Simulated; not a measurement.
Here is a crystal structure:

```
Ge Sb Te
1.0
     4.22411    0.00000    0.00000
    -2.11205    3.65819    0.00000
     0.00000    0.00000   16.90762
Ge Sb Te
2 2 5
Direct
  0.33333 0.66667 0.89975
  0.66667 0.33333 0.10025
  0.00000 0.00000 0.68366
  0.00000 0.00000 0.31634
  0.00000 0.00000 0.00000
  0.66667 0.33333 0.80232
  0.33333 0.66667 0.19768
  0.33333 0.66667 0.58224
  0.66667 0.33333 0.41776
```

Question: What crystal do these data define?

Answer: The solid is Ge2Sb2Te5. The structure has P-3m1 (No. 164) symmetry and a primitive hexagonal lattice. With Z = 1, the cell contains 2 Ge, 2 Sb, 5 Te. The coordination shell of Ge holds six Te in an octahedral arrangement at 2.94 to 2.97 Å. Each Sb is bonded to six Te in an octahedral arrangement at 2.98 to 3.16 Å. Te takes three kinds of site: 1a with six Ge in an octahedral arrangement at 2.97 Å; 2d with three Ge and three Sb in a distorted octahedral arrangement (2.94 Å to Ge, 3.16 Å to Sb); 2d with three Sb in a trigonal pyramidal arrangement at 2.98 Å. The bonds build Ge2Sb2Te5 layers parallel to (001).

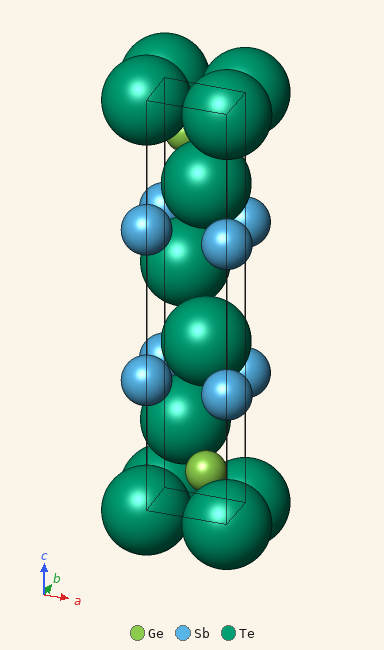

Shown here is a space-filling view of the crystal, taken slightly off an axis. The box is the conventional unit cell; atoms on or close to its faces, edges and corners are drawn wherever they repeat.

The starting point was a structure listed in the Materials Project. The geometry was optimised with DFT, PBEsol, plane waves, PAW.

The PBEsol relaxation behind this (9 atoms in its input) needed 27 s of wall time on 4 threads of Arm Neoverse V1, with a peak memory of 0.98 GiB. Command: `dft run input.yaml --threads 4 --pin off --max-ram 4608MiB --backend cpu --events-out ev --progress --plain --runs-dir out`. The host was shared with other jobs. The program was a development build.
